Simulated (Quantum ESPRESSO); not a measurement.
## Energy of Mo2N along an even scaling of the cell

System: Mo2N (3 atoms in the cell).
Method: Kohn-Sham DFT of a periodic cell, LDA, GBRV 1.5 LDA, no spin polarisation (Quantum ESPRESSO 7.5).

The 7 runs differ only in the geometry, by an even scaling of the cell at fixed fractional positions. The structure derives from a Materials Project entry.

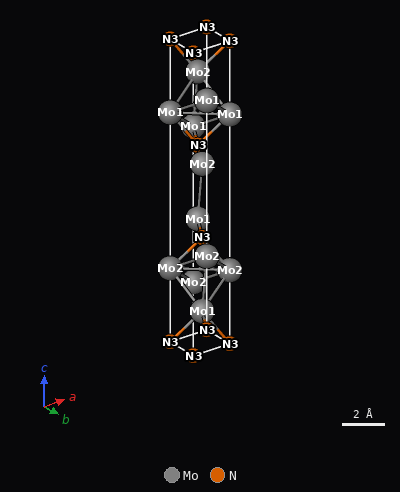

Figure 1. The structure of run 4 (ball-and-stick view of the cell 3 times as large as that of the calculation, set on its symmetry axes, seen at an oblique angle; atoms are numbered from 1 in the order of the input). An atom can appear more than once, as a periodic image.

### Input of run 4
```
&CONTROL
  calculation = 'scf'
  prefix = 'pwscf'
  outdir = './tmp'
  pseudo_dir = './pseudo'
  tprnfor = .true.
  tstress = .true.
  disk_io = 'nowf'
/
&SYSTEM
  ibrav = 0
  nat = 3
  ntyp = 2
  ecutwfc = 45
  ecutrho = 360
  nbnd = 24
  occupations = 'smearing'
  smearing = 'fd'
  degauss = 0.00367493
/
&ELECTRONS
  conv_thr = 6d-10
  electron_maxstep = 120
  mixing_beta = 0.5
/
ATOMIC_SPECIES
Mo    95.9500 mo_lda_v1.uspp.F.UPF
N     14.0070 n_lda_v1.2.uspp.F.UPF
CELL_PARAMETERS angstrom
   1.4407811828    0.8318354037    5.0020960731
  -1.4407811828    0.8318354037    5.0020960731
   0.0000000000   -1.6636708075    5.0020960731
ATOMIC_POSITIONS crystal
Mo     0.7571085200    0.7571085200    0.7571085200
Mo     0.2428914800    0.2428914800    0.2428914800
N      0.0000000000    0.0000000000    0.0000000000
K_POINTS automatic
11 11 11 0 0 0
```

Command:
```bash
OMP_NUM_THREADS=1 mpirun -n 2 pw.x -nk 2 -in pw.in > pw.out
```

Run 6 differs from it as follows:
```diff
-   1.4407811828    0.8318354037    5.0020960731
-  -1.4407811828    0.8318354037    5.0020960731
-   0.0000000000   -1.6636708075    5.0020960731
+   1.4597410042    0.8427818617    5.0679206753
+  -1.4597410042    0.8427818617    5.0679206753
+   0.0000000000   -1.6855637235    5.0679206753
```

### Results, with one run withheld

```tsv
run	volume per atom (Å³)	free energy per atom, from the lowest run given (meV)	pressure (GPa)
1	11.271	7.27	8.38
2	11.510	0.00	0.50
3	11.750	3.91	−6.56
4	11.990	17.82	−12.87
5	12.230	40.66	−18.50
6	12.470	?	?
7	12.709	109.50	−28.02
```

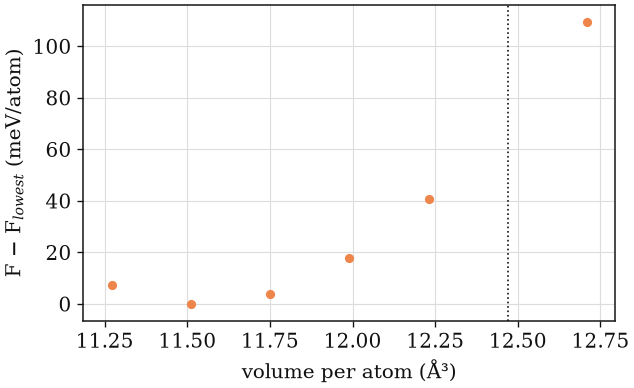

Figure 2. Free energy per atom of the runs given; the dotted line marks run 6.

What should run 6 give?

A cubic polynomial in V^(−2/3) (the Birch–Murnaghan form), fitted to the 6 runs given, misses them by at most 0.02 meV per atom. With x = V^(−2/3) − 0.19191 Å⁻², it reads F = 11.155 − 5777.7 x + 7.3997e+05 x² + 6.3935e+05 x³ (meV per atom). At run 6 it gives 71.58 meV per atom, and the run itself gives 71.52. The slope of the fit gives a pressure −dF/dV of −23.12 GPa there, and the run prints −23.53 GPa. The two needn't agree exactly: the fit is approximate, and the printed stress carries an error of its own. The fit has its minimum at 11.542 Å³ per atom, where V d²F/dV² gives 354 GPa. Cell shape and fractional positions are held, so this is the stiffness under even scaling; the relaxed bulk modulus wasn't computed.

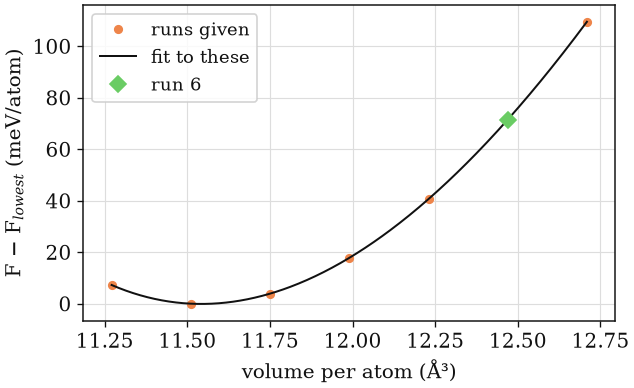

Figure 3. The fit and the withheld run.

### Some lines of the output (run 6)
```
[...]
     number of k points=   146  Fermi-Dirac smearing, width (Ry)=  0.0037
     total energy              =    -299.08052255 Ry
     total energy              =    -299.12453154 Ry
     total energy              =    -299.22369424 Ry
     total energy              =    -299.22692787 Ry
     total energy              =    -299.22702864 Ry
     total energy              =    -299.22706554 Ry
     total energy              =    -299.22706920 Ry
     total energy              =    -299.22706932 Ry
     the Fermi energy is    19.7445 ev
!    total energy              =    -299.22706932 Ry
     The total energy is F=E-TS. E is the sum of the following terms:
     Computing stress (Cartesian axis) and pressure
          total   stress  (Ry/bohr**3)                   (kbar)     P=     -235.33
```

Notes on the run: negative rho. The cell holds an odd number of electrons but the run has no spin polarisation.

Run times: 7 timed runs behind this (LDA single point; inputs of 3 atoms) needed 94 s to 1.7 min of wall time each (median 95 s), on 2 MPI ranks of Arm Neoverse V2. The hosts were shared with other jobs.
